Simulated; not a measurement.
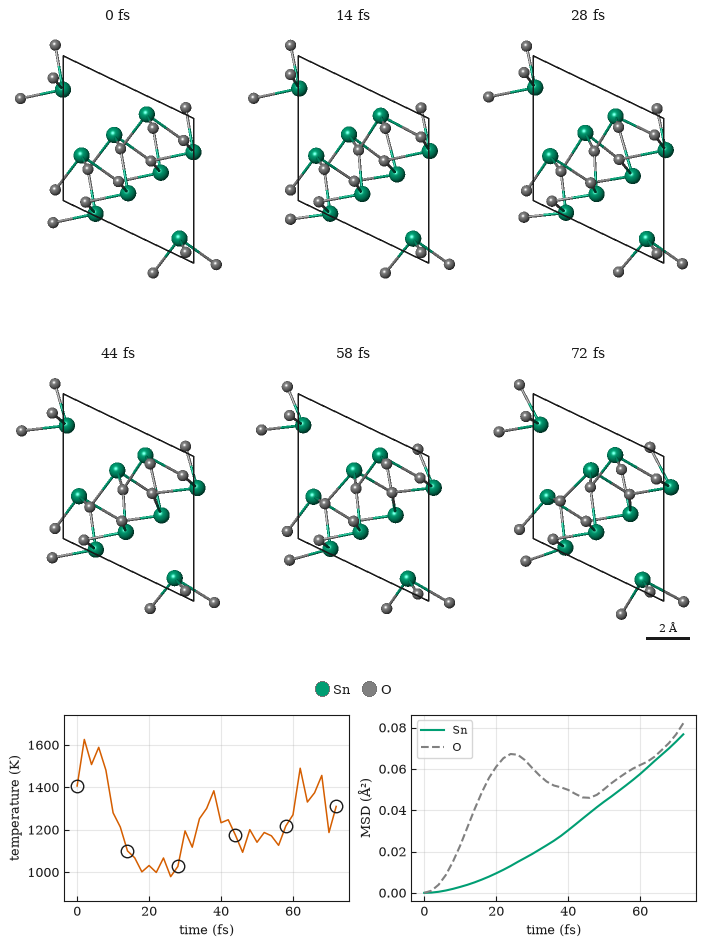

First-principles dynamics of a 16-atom cell of SnO (set up in Pmn2_1), 72 fs long. Frames and the history of the run. A ball-and-stick model of the simulation cell, seen along the c axis. Bonds to atoms that aren't drawn are left out.

Method: DFT PBEsol, scalar-relativistic, plane waves, PAW. Set-up: plane-wave cutoff 420 eV; k-point mesh 2 × 2 × 2; Fermi-Dirac smearing 0.129 eV; volume 1.05 times that of the reference cell; Langevin thermostat (NVT); set temperature 1500 K; time step 2 fs; friction 0.02 per fs.

> What do the frames and curves show?

In the second half of the run the atoms are, in the root-mean-square, this far from where they began (common drift taken out): O 0.24 Å, Sn 0.22 Å. The run lasts only 72 fs, too short to tell vibration from diffusion. Over the second half the temperature averages 1258 K (spread ±108 K). The potential energy in the second half lies on average 90.9 meV per atom above the first frame. The mean pressure there is −2.9 GPa.

The run took 4.5 min on 4 threads of Arm Neoverse N1 (shared host), peak memory 0.98 GiB.
